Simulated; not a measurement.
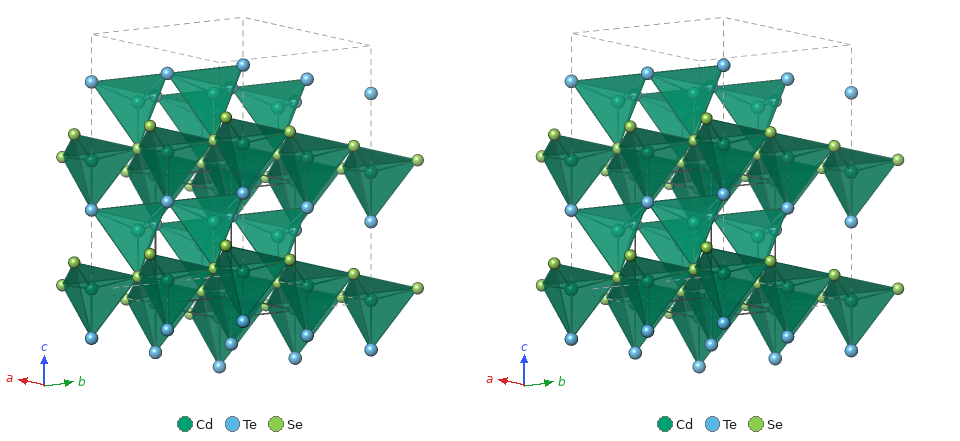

Polyhedra are drawn about Cd (bonds: Cd–Se below 3.1 Å and Cd–Te below 3.2 Å); other atoms are plain spheres. Two views of the same piece.

The compound is Cd₂TeSe (space group P3m1, No. 156), taken as the end point of a relaxation with DFT PBE, scalar-relativistic, plane waves, PAW.

Sharing among the drawn polyhedra:

| site | polyhedron | corner-sharing neighbours | edge-sharing | face-sharing | bond (Å) |
| --- | --- | --- | --- | --- | --- |
| Cd(1a) | CdTeSe3 tetrahedron | 12 | 0 | 0 | 2.74–2.87 |
| Cd(1c) | CdTe3Se tetrahedron | 12 | 0 | 0 | 2.68–2.82 |

They form a three-dimensional framework of corner-sharing tetrahedra.

Run time: the PBE cell relaxation behind this (4 atoms in its input) took 3.7 min on one thread of Arm Neoverse V2, with a peak memory of 0.67 GiB. The host was shared with other jobs. The program was a development build.
